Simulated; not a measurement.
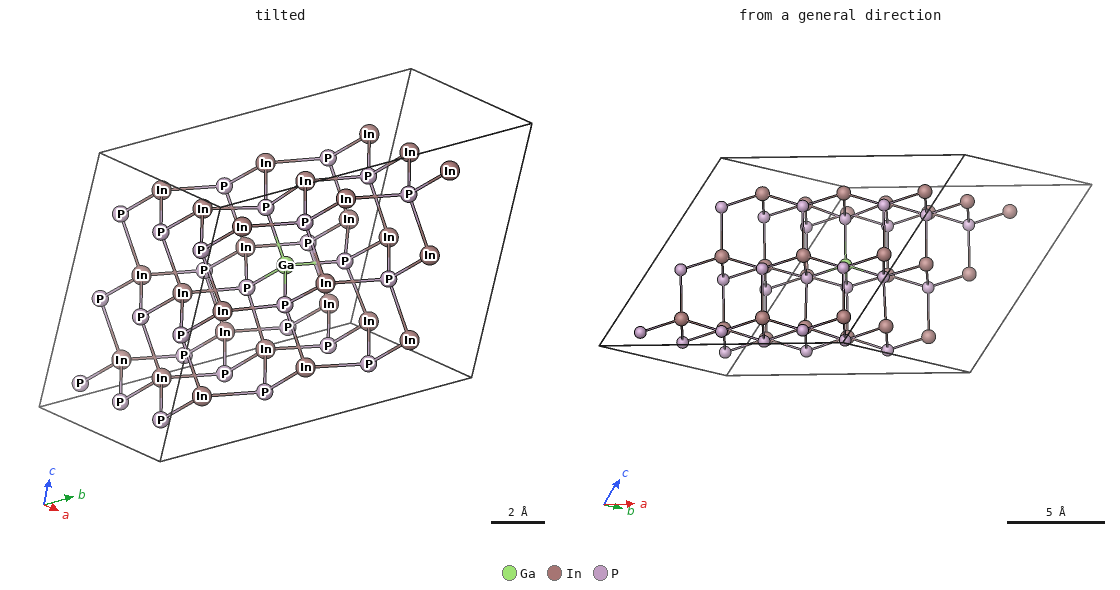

A ball-and-stick rendering, viewed slightly off an axis and from a general direction. The box is the supercell; atoms on or close to its faces, edges and corners are drawn wherever they repeat. The host is InP, in a cell of 54 sites, and the cell carries a charge of -1.

Describe the defect.

Answer. Gallium on an indium site (a substitutional impurity). It is bonded to four P in a tetrahedral arrangement at about 2.4 Å.

Method used: DFT PBE, scalar-relativistic, plane waves, PAW. It ran with an energy cutoff of 420 eV, a 1×1×1 grid in reciprocal space, Gaussian smearing of 0.02 eV, collinear spins.

Does the defect carry a magnetic moment?

Answer. No net moment in this solution; with an odd number of electrons that comes from partly filled bands.

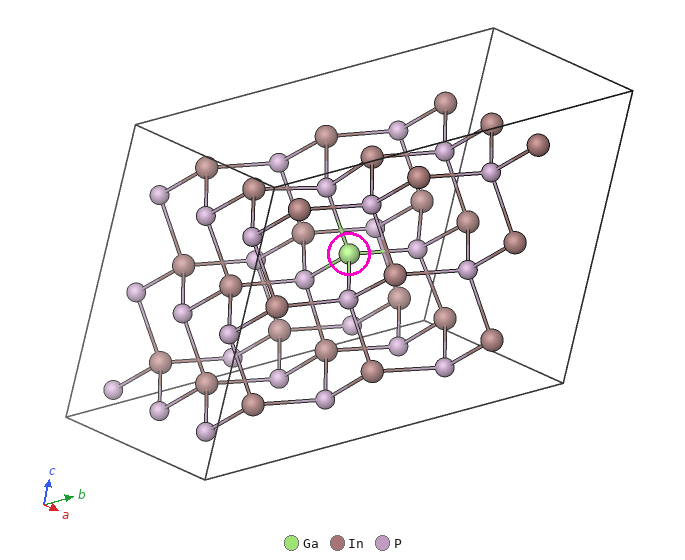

The same cell with a ring at the defect's site.

The atoms were relaxed in the host's cell with DFT PBE, scalar-relativistic, plane waves, PAW.

Cost: a run of the PBE relaxation behind this (54 atoms in its input) took 49 s of wall time on 4 threads of Intel Xeon 6975P-C (Granite Rapids), with a peak memory of 2.8 GiB. The machine was shared with other jobs. The program was a development build.
